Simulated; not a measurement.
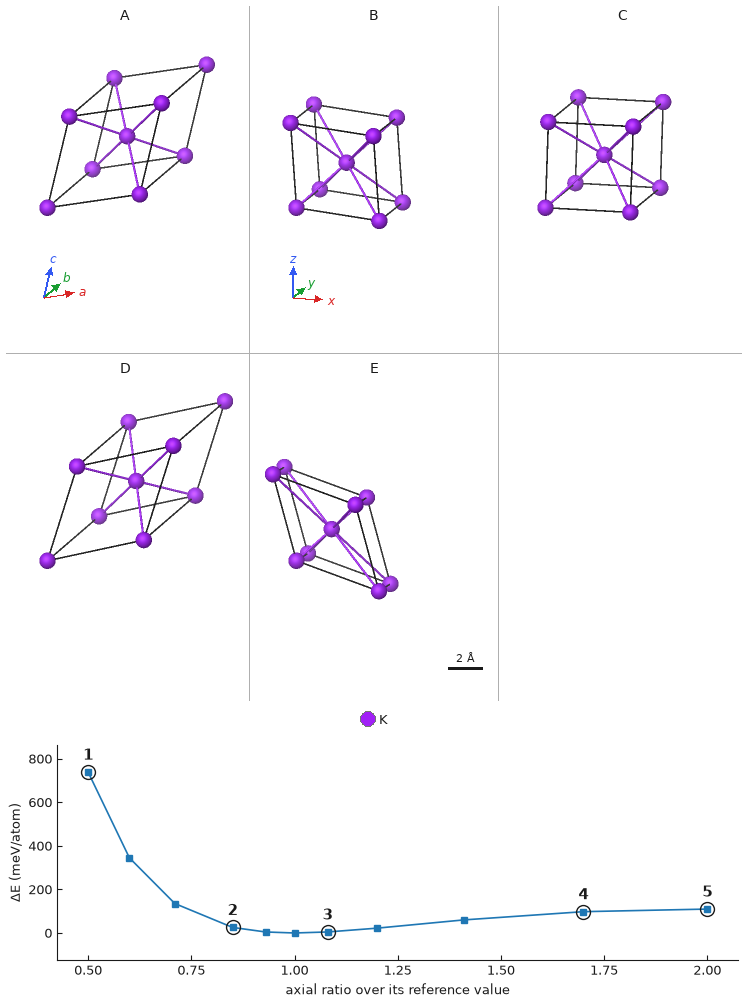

Energy scan for a crystal of K (Im-3m), in which the ratio of the cell's length along [111] to its lengths across, counted as 1 for the reference, is changed at fixed volume (a trigonal path), with the atoms kept at their fractional coordinates. x, y and z are the Cartesian axes of the input. The frames are shuffled; the numbered points of the plot belong to them. The picture is a ball-and-stick view of the conventional cell (2 times the calculation's cell), seen slightly off an axis. Lengths and directions refer to the drawn axes.

All numbers below come from an electronic-structure code, DFT PBEsol, scalar-relativistic, plane waves, PAW. (plane-wave cutoff 420 eV; k-point mesh 14 × 14 × 14; occupations gaussian; smearing width 0.15 eV; no spin polarisation). Energies (free energies at the smearing named) are counted from the cell as listed in its source, which wasn't relaxed.

> Match the frames to the points.

Point 1 is frame E (the relative ratio 0.50, 739 meV/atom); 2 is frame B (the relative ratio 0.85, 26 meV/atom); 3 is frame C (the relative ratio 1.08, 5 meV/atom); 4 is frame A (the relative ratio 1.70, 98 meV/atom); 5 is frame D (the relative ratio 2.00, 110 meV/atom). The lowest computed point lies at the relative ratio 1.00 (0 meV/atom). The distortion takes the space group from Im-3m to R-3m, except for Pm-3m at 2.00. At the relative ratio 2.00 the cell of the drawing goes a 5.236 → 5.877 Å, b 5.236 → 5.877 Å, c 5.236 → 5.877 Å, α 90.0° → 60.0°, β 90.0° → 60.0°, γ 90.0° → 60.0°.

Time and hardware: 10 of the runs behind this (PBEsol single point) took 3.2 to 10 s of wall time each (median 7.5 s), on one thread of Arm Neoverse V1 or Arm Neoverse V2. Launch command: `dft run input.yaml --threads 1 --pin off --max-ram 2560MiB --backend cpu --events-out ev --progress --plain --runs-dir out`. The hosts were shared, so the times are rough. The program was a development build.
